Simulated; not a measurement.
# As2Ru (Anduoite) (Pnnm): notebook

One crystal, As2Ru (Anduoite), is run at these levels: LDA, r2SCAN; tasks: band structure.

All numbers are computed with an electronic-structure code; they aren't measurements. Logs are shortened: lines on timing, memory, paths and dates and some standing lists are left out, and cuts for length are marked.

## Step 1: Starting point

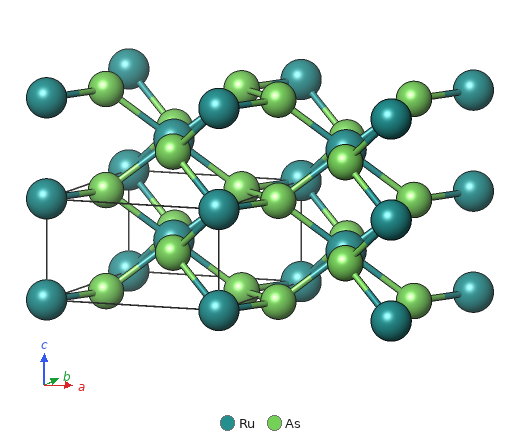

The structure, seen slightly off an axis (ruthenium teal, arsenic green).

## Step 2: Band structure, LDA

input.yaml reads:

```yaml
crystal:
  lattice:
    - [5.4279, 0.0, 0.0]
    - [0.0, 6.1834, 0.0]
    - [0.0, 0.0, 2.9685]
  atoms:
    - { symbol: Ru, position: [0.5, 0.5, 0.5] }
    - { symbol: Ru, position: [0.0, 0.0, 0.0] }
    - { symbol: As, position: [0.33, 0.8666, 0.5] }
    - { symbol: As, position: [0.67, 0.1334, 0.5] }
    - { symbol: As, position: [0.83, 0.6334, 0.0] }
    - { symbol: As, position: [0.17, 0.3666, 0.0] }
hamiltonian:
  xc: lda
  pseudopotentials: { kind: paw }
kpoints:
  mp_grid: { grid: [5, 5, 9] }
  band_path:
    path:
      - [[0.0, 0.0, 0.0], [0.0, 0.0, 0.5], [0.5, 0.0, 0.5], [0.5, 0.0, 0.0], [0.0, 0.0, 0.0], [0.0, 0.5, 0.0], [0.0, 0.5, 0.5], [0.5, 0.5, 0.5], [0.5, 0.5, 0.0], [0.0, 0.5, 0.0]]
      - [[0.5, 0.0, 0.0], [0.5, 0.5, 0.0]]
      - [[0.0, 0.5, 0.5], [0.0, 0.0, 0.5]]
      - [[0.5, 0.0, 0.5], [0.5, 0.5, 0.5]]
    npoints: 14
scf:
  occupations: { method: fermi_dirac, width: 0.05 }
  n_extra_bands: 15
output:
  forces: true
  stress: true
  eigenvalues: true
  fatbands: true
```

Potentials or basis: built-in PAW.

On the command line:

```sh
$ dft run input.yaml --threads 2 --pin off --max-ram 5632MiB --backend cpu --events-out ev --progress --plain --runs-dir out
```

Standard output:

```text
Warning: RAYON_NUM_THREADS=2 ignored (pool sized by the plan → 2); use --threads N
scf.n_extra_bands = 15 over 46 filled bands (N_el = 92.0): the run solves 61 bands
Engine: dft, x86_64-unknown-linux-gnu
Pseudopotentials: kind: paw
Pseudopotential: Ru, paw, valence charge 16, recommended cutoff 420 eV (normal), Ru.paw
Pseudopotential: As, paw, valence charge 15, recommended cutoff 420 eV (normal), As.paw
Functional definition: SPW92
  exchange = slater_x
  correlation = pw_c
Crystal: 6 atoms, lattice volume = 99.631 Å³
Basis set: ecut = 420 eV, 1963 PW (Γ)
Bands: 61, of which v1, the nominal top of the filled ones, is band 46 counted from 1 (45 counted from 0)
Symmetry: 8 space group operations
Space group: Pnnm (ITA 58), of the structure as read, at distance tolerance 4.6e-5 Å
k-points: 45 of 225
Non-local potential: Ru, projectors of the file, l = 0: 3, l = 1: 2, l = 2: 2, l = 3: 1
Non-local potential: As, projectors of the file, l = 0: 2, l = 1: 2, l = 2: 3, l = 3: 1
PAW form: soft (Blöchl's): semilocal exchange-correlation on the pseudo side does not see the compensation charge
PAW frozen core: Ru, regenerated for the run's functional, and the local potential with it (the file was generated under x = pbe(κ = 0.804, μ = 0.2195149727645171), c = pbe(β = 0.06672455060314922))
PAW frozen core: As, regenerated for the run's functional, and the local potential with it (the file was generated under x = pbe(κ = 0.804, μ = 0.2195149727645171), c = pbe(β = 0.06672455060314922))
PAW one-centre angular grid: Ru, 590 points (default); XC on 64 Gauss nodes
PAW one-centre angular grid: As, 590 points (default); XC on 64 Gauss nodes
Initial density: superposition of atomic densities (neutral atoms: chi_scale 0, normalization atom), corrected by the library's trained network
Initial wavefunctions: pseudopotential atomic-orbital guess
Functional: x = slater, c = lda
SCF iter   1: F=—  HF=-30613.829398 eV  |F-HF|=—  |Δ(HF+E_count)|=         —  Δρ=6.50e-3  dr2=3.46e-2  ethr=1.77e-3  ⟨swp⟩=5.8  Hψ=10012  notcnv=0  defer=28
preconditioner: auto → Resta (q_TF=auto, 2.692 Å⁻¹)  ε∞=5.4  [insulator: Δε(μ)=0.532 eV  Ē_g=10.630 eV  σ=0.050 eV  W_gap=0.99  n_scr=38 (ndim 8)  ℏωp=22.3 eV  f_vac=0.000  D(μ)=0.01/eV (n_scr^D=0)  ε∞_Penn≈5.4]
SCF iter   2: F=—  HF=-30613.824593 eV  |F-HF|=—  |Δ(HF+E_count)|=   4.81e-3  Δρ=3.34e-3  dr2=9.61e-3  ethr=3.76e-5  ⟨swp⟩=1.7  Hψ=3320  notcnv=0  defer=132
SCF iter   3: F=—  HF=-30613.822413 eV  |F-HF|=—  |Δ(HF+E_count)|=   2.18e-3  Δρ=4.38e-4  dr2=1.76e-4  ethr=1.04e-5  ⟨swp⟩=2.0  Hψ=3209  notcnv=0  defer=132
SCF iter   4: F=—  HF=-30613.822250 eV  |F-HF|=—  |Δ(HF+E_count)|=   1.63e-4  Δρ=1.91e-4  dr2=4.19e-5  ethr=1.92e-7  ⟨swp⟩=2.0  Hψ=3824  notcnv=0  defer=132
SCF iter   5: F=—  HF=-30613.822228 eV  |F-HF|=—  |Δ(HF+E_count)|=   2.13e-5  Δρ=4.89e-5  dr2=2.13e-6  ethr=4.55e-8  ⟨swp⟩=2.0  Hψ=4121  notcnv=0  defer=132
SCF iter   6: F=-30613.822228 eV  HF=-30613.822228 eV  |F-HF|=7.24e-10  |Δ(HF+E_count)|=   3.57e-7  Δρ=7.58e-6  dr2=4.57e-8  ethr=1.09e-10  ⟨swp⟩=7.6  Hψ=14166  notcnv=0
SCF 1 converged in 6 iterations: F = -30613.822228 eV  dr2 = 4.57e-8
NSCF: frozen V_eff on 172 k-points
SCF converged after 6 iterations
Free energy (F): -30613.822228 eV
Harris-Foulkes:  -30613.822228 eV  (|F-HF|=7.24e-10)
Internal energy: -30613.822037 eV  (E = F + TS)
E sigma→0 (E₀):  -30613.822132 eV
Entropy (-TS):   -0.000191 eV (-0.032 meV/atom)
Fermi energy:    15.161528 eV
--- Per-component energies (eV) ---
  E_band       = -998.359698
  E_kinetic    = 1451.072972
  E_local      = -8920.650367  (includes V_loc(G=0)·N_el)
  E_nonlocal   = -1958.990892
  E_hartree    = 4390.084574
  E_xc         = -698.570971
  E_vxc        = -801.041330  (∫ρ·V_xc dr)
  E_paw        = -13701.974519  (= ΣΔE_a)
  E_vpaw       = 451.080706  (= ΣTr[D̂ρ^β])
  E_aug_tail   = -0.000451  (compensation charges beyond the density's cutoff)
  E_ewald      = -11184.236673
  E_core_change = 9.444290  (= ΣΔE_core)
  E_smearing   = -0.000191  (= −TS)
  E_closure    = 0.000000  (closes the sum)
  Σ components = -30613.822228   (vs F -30613.822228, Δ=0.00e0)
--- Forces (eV/Å), atoms counted from 1 ---
  atom   1  Ru     0.00000000     0.00000000     0.00000000
  atom   2  Ru     0.00000000    -0.00000000     0.00000000
  atom   3  As    -0.12770448    -0.16314254     0.00000000
  atom   4  As     0.12770448     0.16314254     0.00000000
  atom   5  As    -0.12770448     0.16314254     0.00000000
  atom   6  As     0.12770448    -0.16314254     0.00000000
  max |Σ_I F_I| component: 2.78e-17 eV/Å
--- Stress (GPa, compression-positive) ---
       -3.924726       0.000000       0.000000
        0.000000      -4.798914       0.000000
        0.000000       0.000000      -3.016648
  P = ⅓ Tr σ = -3.9134 GPa (-39.134 kbar)
--- Band table (eV; the first three rows and the last of 45) ---
  k-point 0: bands = ["-57.0646", "-57.0642", "-27.2716", "-27.2715", "-27.1603", "-27.1592", "-26.9880", "-26.9877", "-20.6083", "-20.6063", "-20.5629", "-20.5585", "-20.5465", "-20.5458", "-20.5315", "-20.5282", "-20.4885", "-20.4856", "-20.4806", "-20.4803", "-20.4751", "-20.4724", "-20.4701", "-20.4698", "-20.4430", "-20.4378", "-20.4152", "-20.4131", "1.0107", "2.8372", "4.4905", "4.9253", "8.7740", "9.6480", "10.4900", "11.3902", "11.4338", "12.1717", "12.3503", "12.9577", "13.2279", "13.2336", "13.8848", "14.3997", "14.5567", "14.6829", "17.0385", "17.6043", "18.7222", "18.7505", "19.2551", "21.1405", "21.2217", "21.6293", "21.8745", "23.6410", "24.2088", "25.2805", "25.7322", "26.1660", "26.1678"]
  k-point 1: bands = ["-57.0626", "-57.0622", "-27.2687", "-27.2687", "-27.1862", "-27.1852", "-26.9855", "-26.9853", "-20.6049", "-20.6029", "-20.5645", "-20.5603", "-20.5420", "-20.5413", "-20.5318", "-20.5289", "-20.4889", "-20.4865", "-20.4825", "-20.4821", "-20.4733", "-20.4724", "-20.4700", "-20.4683", "-20.4424", "-20.4376", "-20.4152", "-20.4134", "1.2029", "2.9984", "4.6124", "5.0229", "8.9838", "9.8791", "10.7046", "11.1292", "11.5802", "11.9229", "12.2738", "12.9541", "13.4246", "13.4356", "13.8539", "14.2413", "14.2807", "14.4898", "16.0754", "17.5519", "17.6586", "18.7508", "19.5541", "20.4301", "20.4648", "21.3197", "21.6128", "23.8625", "25.1301", "26.1765", "26.2043", "26.7274", "27.0548"]
  k-point 2: bands = ["-57.0574", "-57.0571", "-27.2615", "-27.2614", "-27.2514", "-27.2505", "-26.9793", "-26.9791", "-20.5964", "-20.5947", "-20.5684", "-20.5649", "-20.5329", "-20.5310", "-20.5305", "-20.5301", "-20.4898", "-20.4884", "-20.4871", "-20.4867", "-20.4724", "-20.4700", "-20.4686", "-20.4646", "-20.4410", "-20.4370", "-20.4151", "-20.4139", "1.7627", "3.4465", "4.9512", "5.2862", "9.5527", "10.5452", "10.6265", "11.1445", "11.4936", "11.5337", "12.0702", "12.6213", "13.1424", "13.6509", "13.7469", "14.0071", "14.0531", "14.1611", "15.3907", "16.0364", "17.5549", "18.1889", "18.4568", "19.6726", "20.3009", "21.0339", "22.2238", "22.7479", "25.0494", "25.2414", "25.7312", "25.9575", "26.1681"]
  k-point 44: bands = ["-57.0476", "-57.0476", "-27.3721", "-27.3721", "-27.2478", "-27.2478", "-26.9675", "-26.9675", "-20.5813", "-20.5812", "-20.5714", "-20.5713", "-20.5389", "-20.5388", "-20.5104", "-20.5103", "-20.4974", "-20.4972", "-20.4874", "-20.4872", "-20.4727", "-20.4726", "-20.4560", "-20.4557", "-20.4361", "-20.4359", "-20.4169", "-20.4168", "3.8736", "3.9317", "5.9600", "6.0264", "9.2567", "9.3081", "10.0296", "10.1640", "11.1586", "11.4382", "11.7853", "12.1632", "12.9131", "13.2542", "13.5342", "13.5548", "14.6612", "14.7148", "16.0809", "16.2151", "17.6992", "17.7929", "18.5236", "18.9605", "19.8689", "20.5596", "21.3259", "21.7434", "22.3614", "22.6350", "23.6964", "23.9436", "24.9660"]
```

It took 25 s on 2 threads of Intel Xeon Platinum 8259CL at 2.50GHz (Skylake/Cascade Lake), shared host; peak memory 0.76 GiB.

Results:

* Free energy: -30613.8222 eV
* Pressure: -3.9 GPa
* Largest force: 0.207 eV/Å
* Band gap on the k mesh: 0.53 eV, indirect (least direct gap 0.84 eV)
* Band gap along the path: 0.43 eV, indirect (least direct gap 1.10 eV)

Forces on the atoms (eV/Å):
```
Ru   0.000  0.000  0.000
Ru   0.000  0.000  0.000
As  -0.128 -0.163  0.000
As   0.128  0.163  0.000
As  -0.128  0.163  0.000
As   0.128 -0.163  0.000
```

Stress tensor (GPa, compression positive):
```
-3.92  0.00  0.00
 0.00 -4.80  0.00
 0.00  0.00 -3.02
```

Levels at the corners of the path, in eV from the valence-band top:
```tsv
point	band 44	band 45	band 46	band 47	band 48	band 49
Γ	-0.54	-0.39	-0.26	2.10	2.66	3.78
X	-1.11	-0.59	-0.59	1.11	1.11	2.67
S	-1.66	-0.98	-0.98	1.73	1.73	2.76
Y	-0.84	-0.43	-0.43	3.47	3.47	4.20
Γ	-0.54	-0.39	-0.26	2.10	2.66	3.78
Z	-0.49	-0.38	-0.38	2.95	2.95	3.26
U	-1.63	-0.05	-0.05	1.14	1.14	1.30
R	-1.42	-0.09	-0.09	1.24	1.24	2.88
T	-0.62	-0.32	-0.32	1.96	1.96	4.35
Z	-0.49	-0.38	-0.38	2.95	2.95	3.26
Y	-0.84	-0.43	-0.43	3.47	3.47	4.20
T	-0.62	-0.32	-0.32	1.96	1.96	4.35
U	-1.63	-0.05	-0.05	1.14	1.14	1.30
X	-1.11	-0.59	-0.59	1.11	1.11	2.67
S	-1.66	-0.98	-0.98	1.73	1.73	2.76
R	-1.42	-0.09	-0.09	1.24	1.24	2.88
```

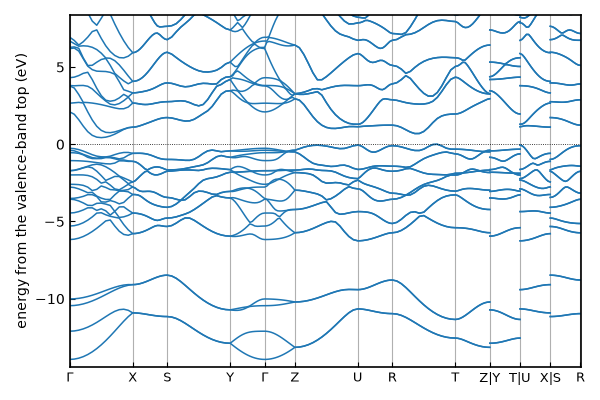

Bands along the path. Deeper bands lie below the picture.

Caveat: the k mesh misses the band edges, so the gap on the mesh is wider than the one along the path; the PAW data sets come from PBE, with cores solved anew for the run's functional, which leaves a small shift of forces and pressure.

## Step 3: Band structure, r2SCAN

Changes to input.yaml since step 2:

```diff
@@ -13,3 +13,3 @@
 hamiltonian:
-  xc: lda
+  xc: r2scan
   pseudopotentials: { kind: paw }
@@ -31,2 +31,2 @@
   eigenvalues: true
-  fatbands: true
+  fatbands: false
```

Potentials or basis: built-in PAW.

On the command line:

```sh
$ dft run input.yaml --threads 2 --pin off --max-ram 5632MiB --backend cpu --events-out ev --progress --plain --runs-dir out
```

Wall time 37 s (2 threads of Intel Xeon Platinum 8259CL at 2.50GHz (Skylake/Cascade Lake), shared host); peak memory 0.99 GiB.

The run converged. Its results:

| Property | Result |
| --- | --- |
| Free energy | -31242.4306 eV |
| Pressure | 2.3 GPa |
| Largest force | 0.016 eV/Å |
| Band gap on the k mesh | 0.71 eV, indirect (least direct gap 1.02 eV) |
| Band gap along the path | 0.59 eV, indirect (least direct gap 1.38 eV) |

Forces on the atoms (eV/Å):
```
Ru   0.000  0.000  0.000
Ru   0.000  0.000  0.000
As  -0.016 -0.001  0.000
As   0.016  0.001  0.000
As  -0.016  0.001  0.000
As   0.016 -0.001  0.000
```

Stress tensor (GPa, compression positive):
```
1.92 0.00 0.00
0.00 1.85 0.00
0.00 0.00 3.24
```

Levels at the corners of the path, in eV from the valence-band top:
```
point  band 42  band 43  band 44  band 45  band 46  band 47  band 48  band 49  band 50  band 51
    Γ    -1.72    -1.11    -0.50    -0.46    -0.34     2.28     2.96     4.05     4.08     4.62
    X    -2.51    -1.18    -1.18    -0.62    -0.62     1.32     1.32     3.02     3.02     3.65
    S    -1.78    -1.71    -1.71    -1.01    -1.01     1.98     1.98     3.03     3.03     4.36
    Y    -1.64    -0.89    -0.89    -0.51    -0.51     3.83     3.83     4.49     4.49     4.74
    Γ    -1.72    -1.11    -0.50    -0.46    -0.34     2.28     2.96     4.05     4.08     4.62
    Z    -1.68    -0.58    -0.58    -0.40    -0.40     3.29     3.29     3.50     3.50     3.60
    U    -2.30    -1.68    -1.68    -0.07    -0.07     1.40     1.40     1.57     1.57     4.13
    R    -1.84    -1.46    -1.46    -0.11    -0.11     1.49     1.49     3.22     3.22     4.30
    T    -1.90    -0.64    -0.64    -0.39    -0.39     2.30     2.30     4.68     4.68     5.36
    Z    -1.68    -0.58    -0.58    -0.40    -0.40     3.29     3.29     3.50     3.50     3.60
    Y    -1.64    -0.89    -0.89    -0.51    -0.51     3.83     3.83     4.49     4.49     4.74
    T    -1.90    -0.64    -0.64    -0.39    -0.39     2.30     2.30     4.68     4.68     5.36
    U    -2.30    -1.68    -1.68    -0.07    -0.07     1.40     1.40     1.57     1.57     4.13
    X    -2.51    -1.18    -1.18    -0.62    -0.62     1.32     1.32     3.02     3.02     3.65
    S    -1.78    -1.71    -1.71    -1.01    -1.01     1.98     1.98     3.03     3.03     4.36
    R    -1.84    -1.46    -1.46    -0.11    -0.11     1.49     1.49     3.22     3.22     4.30
```

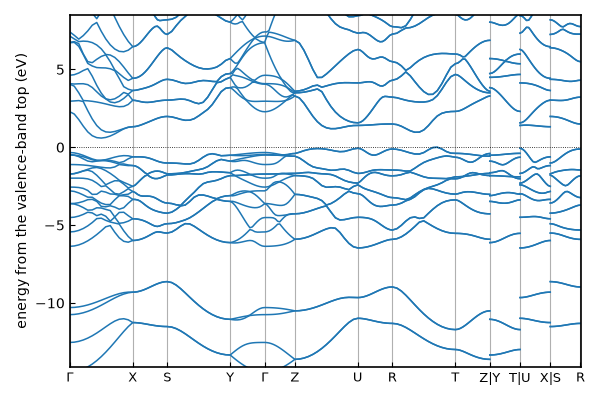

Bands along the path. Deeper bands lie below the picture.

Caveat: the k mesh misses the band edges, so the gap on the mesh is wider than the one along the path; the PAW data sets come from PBE, with cores solved anew for the run's functional, which leaves a small shift of forces and pressure. r2SCAN opens gaps a little over a GGA but as a rule still falls short of measured ones.
